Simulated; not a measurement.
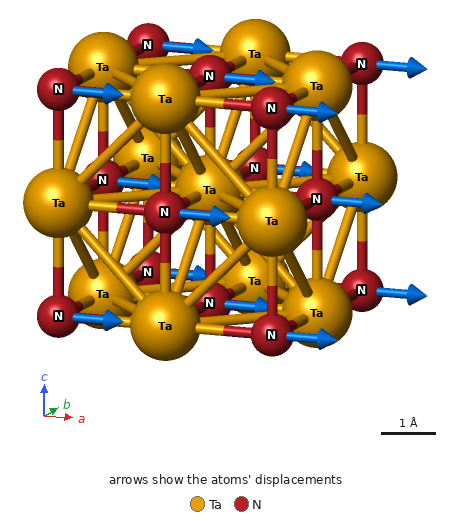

One vibrational mode of crystalline TaN at 0.98 times its rest volume at the zone centre. Displacements are drawn as blue arrows; their common scale and sign are arbitrary. The picture is a ball-and-stick view of the conventional cell (4 times the calculation's cell), seen slightly off an axis. Lengths and directions refer to the drawn axes.

Level of theory: DFT PBEsol, scalar-relativistic, plane waves, PAW. Set-up: plane-wave cutoff 420 eV; k-point mesh 16 × 16 × 16; occupations fermi dirac; smearing width 0.15 eV; no spin polarisation.

The frequencies depend somewhat on the k-mesh and the smearing.

Q: Give the symmetry, activity and frequency of this mode.

A: This is the T₁u mode (triply degenerate; one member of the set is drawn) at 13.1 THz, the only optical level, infrared-active by symmetry. The N sublattice moves against the Ta sublattice, along a; it stretches short N–Ta bonds (2.17 Å); the kinetic energy is shared as N 93 %, Ta 7 %. In this calculation the crystal has no gap, so free carriers would screen its infrared response.

Timing: the PBEsol phonon run behind this took 35 s (wall time) on one thread of Intel Xeon Platinum 8175M (Skylake/Cascade Lake), with a peak memory of 0.66 GiB. Command: `dft run input.yaml --threads 1 --pin off --max-ram 3072MiB --backend cpu --events-out ev --progress --plain --runs-dir out`. The host was shared with other jobs. The program was a development build.
